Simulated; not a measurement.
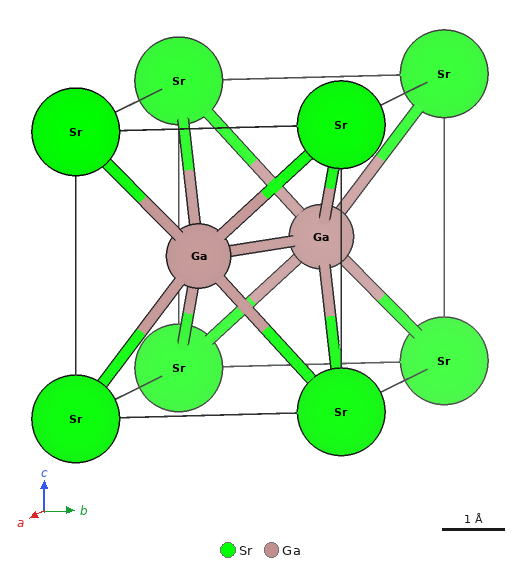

The starting point is crystalline SrGa2 (set up in P6/mmm). The picture is a ball-and-stick view of the cell of the calculation, seen slightly off an axis.

Theory: DFT PBE, scalar-relativistic, plane waves, PAW. Set-up: plane-wave cutoff 420 eV; occupations gaussian; smearing width 0.1 eV; no spin polarisation. The k-mesh is chosen for each cell (12×12×10, 12×12×14).

Now this is done to it. The crystal is put under a hydrostatic pressure of 60 GPa. Cell and atoms are relaxed at that pressure.

Question: What does the calculation give for the changed structure?

Answer: The energy rises by 1364 meV per atom. (The two runs use different k-meshes.) Pressure: 0.0 GPa before, 60.0 GPa after. Both are metals. The drawn cell changes as follows: a = b 4.367 → 4.258 Å (−2.5 %), c 4.786 → 2.749 Å (−42.6 %); the volume changes by −45.4 %. No atom moves by more than 0.005 Å relative to the cell. Near-neighbour distances before and after: Sr–Sr 4.786 → 2.749 Å, Ga–Ga 4.786 → 2.749 Å, Ga–Sr 3.476 → 2.816 Å, Ga–Ga 2.521 → 2.458 Å. The space group stays P6/mmm (No. 191).

The changed structure in the same view:

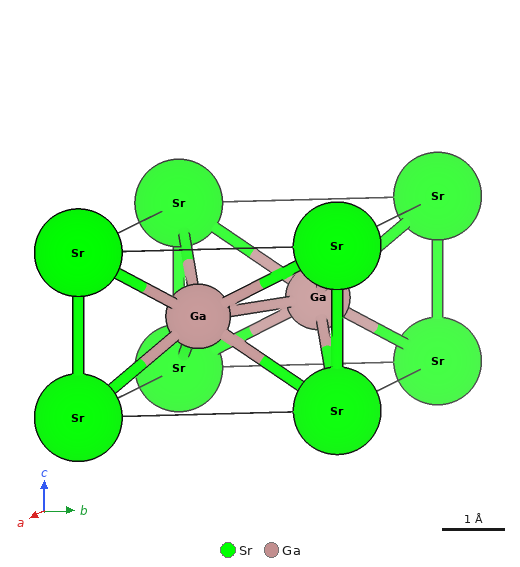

Of two of the runs behind this (inputs of 3 atoms), the shorter needed 14 s of wall time and the longer 21 s, on one thread (processor not recorded). Of these: PBE cell relaxation, 14 s. The program was a development build.
